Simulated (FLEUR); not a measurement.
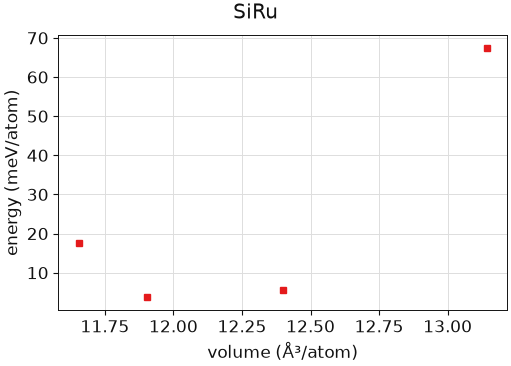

The figure shows the energy against volume for SiRu, space group Pm-3m (No. 221).

Cell as given: a = 2.916 Å, b = 2.916 Å, c = 2.916 Å, α = 90.00°, β = 90.00°, γ = 90.00°; 2 atoms.

How it was computed, with FLEUR MaX-R8.1 (later development tree): all-electron LAPW DFT, no spin polarisation; energies at scaled volumes of the given cell, shape and fractions fixed, counted from the fit's minimum, third-order Birch-Murnaghan fit. Level: LDA.

- k mesh: 9×9×9
- occupations: Fermi–Dirac
- smearing width: 0.05 eV
- potentials: all electron
- program settings: basis FLAPW, kmax 5.33 1/bohr

The point at volume 12.89 Å³/atom is left out of the plot. What does the calculation give there?

```tsv
volume (Å³/atom)	energy (meV/atom)
12.89	40.11
```
